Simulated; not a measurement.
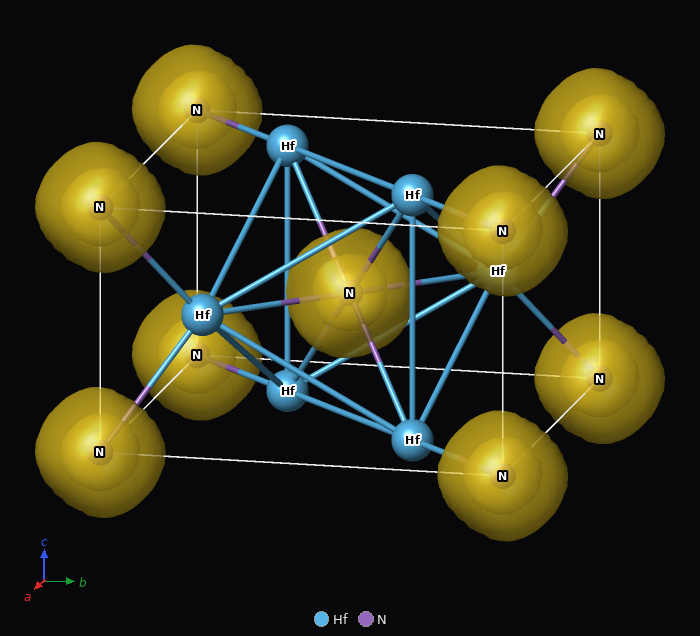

Hf₂N. Isosurface of the electron localisation function at 0.75 (yellow), seen slightly off an axis. Core shells and regions of very low density are left out. Sticks mark near contacts.

Space group P4₂/mnm; a cell that goes back to a database of computed crystals (as listed there, or changed since), not necessarily the ambient phase.

These are results of DFT r2SCAN, scalar-relativistic, plane waves, PAW, not measurements.

In a PAW calculation such maps are meaningful between the atoms, not at the nuclei.

**Where are the electrons localised?**

The surface consists of two regions wrapped around N (the valence shell of each), counted in one cell of 6 atoms. Any copies at cell faces, edges or corners count once. Along the contacts the grid gives the following. Hf–N (2.23 Å): the ELF peaks at about 0.80 in the valence shell of N, 0.6 Å from its nucleus, and drops to about 0.15 between the two atoms (no shared electron pair shows on this line). Hf–Hf (3.08 Å): the ELF is about 0.10 at the midpoint: no localised pair shows between them.

**Does the calculation give a band gap?**

It is gapless in this calculation (a metal or semimetal).

The r2SCAN cell relaxation behind this (6 atoms in its input) took 4.5 min (wall time) on one thread of virtual AMD Turin (Zen 5), with a peak memory of 0.97 GiB. Command: `dft run input.yaml --threads 1 --pin off --max-ram 2560MiB --backend cpu --events-out ev --progress --plain --runs-dir out`. The host was shared, so the time is rough. The program was a development build.
